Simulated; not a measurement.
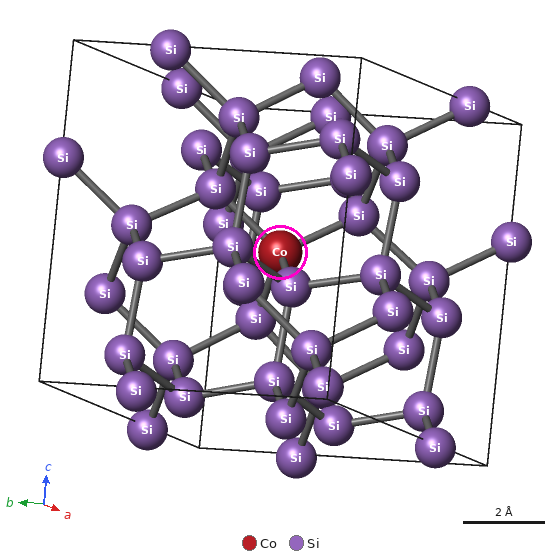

An orthographic ball-and-stick view of the structure, from a general direction. The edges of the supercell are marked. The host is Si, in a cell of 36 sites, and the cell is neutral. A ring marks the defect's site.

What kind of defect was put in?

Cobalt on a silicon site (a substitutional impurity). It is bonded to four Si in a tetrahedral arrangement at about 2.3 Å.

All computed values are from the program, DFT PBE, scalar-relativistic, plane waves, PAW. Settings: a 420 eV plane-wave basis, 2×2×2 k-mesh, Gaussian smearing of 0.02 eV, collinear spins.

Is the defect spin-polarised?

Yes, a net moment of 1.0 μB per cell in this solution.

The atoms were relaxed in the host's cell with DFT PBE, scalar-relativistic, plane waves, PAW.

The PBE relaxation behind this (36 atoms in its input) took 86 s of wall time on 4 threads of Intel Xeon 6975P-C (Granite Rapids), with a peak memory of 2.1 GiB. The machine was shared with other jobs. The program was a development build.
